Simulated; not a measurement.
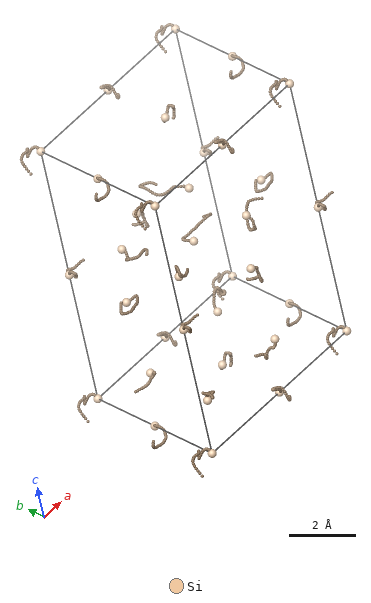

Molecular dynamics of a 16-atom cell of Si (set up in Fd-3m), 105 fs long. The cell was cut from the crystal with space group Fd-3m. Dots mark each atom's position at evenly spaced times, in the colour of its element; spheres stand at the starting positions. Seen slightly off an axis in the reduced simulation cell.

Computed with DFT PBE, scalar-relativistic, plane waves, PAW. Settings: plane-wave cutoff 420 eV; k-point mesh 2 × 2 × 2; Fermi-Dirac smearing 0.36 eV; volume 1.1 times that of the reference cell; Langevin thermostat (NVT); set temperature 4200 K; time step 1.5 fs; friction 0.02 per fs.

Question: How do the atoms move?

Answer: In the second half of the run the atoms are, in the root-mean-square, this far from where they began (common drift taken out): Si 0.75 Å. That is already a fair part of the typical shortest distance between atoms in the first frame, about 2.4 Å and still growing, as in a liquid, though 105 fs is too short to measure diffusion. Bond changes: 6 Si–Si bonds break between 18 fs and 81 fs; 5 Si–Si bonds form between 62 fs and 96 fs. Over the second half the temperature averages 4608 K (spread ±892 K). The potential energy still changes at the end, so equilibrium isn't shown. The potential energy in the second half lies on average 581 meV per atom above the first frame.

Limits of the set-up: the k-point mesh may be coarse for a cell with partly filled bands.

The PBE dynamics run behind this (16 atoms in its input) took 7.8 min (wall time) on one thread of Intel Xeon Platinum 8259CL (Skylake/Cascade Lake). The command was `dft run input.yaml --threads 1 --pin off --max-ram 3072MiB --backend cpu --events-out ev --progress --plain --runs-dir out`. The host was shared with other jobs. The program was a development build.
